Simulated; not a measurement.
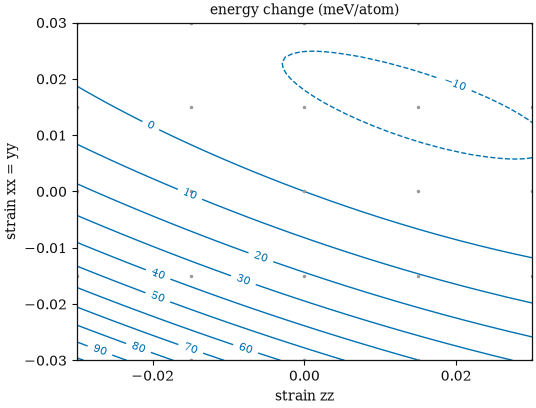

The plot gives the computed map of the energy change over strain zz and strain xx = yy.

Computed with an electronic-structure code: biaxial strain in the xy plane and strain along z of a crystal, fractional coordinates fixed, by plane-wave density functional theory with PAW datasets, free energies less that of the undisturbed cell, pressure positive in compression. Level: PBE, no spin polarisation.

Question: For which of these solids was it computed?
A. Al, Fm-3m (No. 225), 16.6 Å³/atom
B. Ag, Fm-3m (No. 225), 17.1 Å³/atom
C. HgTe, F-43m (No. 216), 33.5 Å³/atom

Answer: B, Ag: energy change from −11 meV/atom to 102 meV/atom. The others give: HgTe, energy change from −38 meV/atom to 125 meV/atom; Al, energy change from 0.00 meV/atom to 31.97 meV/atom.

For Ag, limits of the calculation: reference crystal is not relaxed.

For Al, limits of the calculation: reference crystal is not relaxed.

For HgTe, limits of the calculation: reference crystal is not relaxed.

Timing: 75 of the runs behind this (PBE single point) took 1.1 to 17 s of wall time each (median 6.9 s), on one thread of various AMD EPYC, Arm Neoverse and Intel Xeon processors. The hosts were shared with other jobs. The program was a development build.
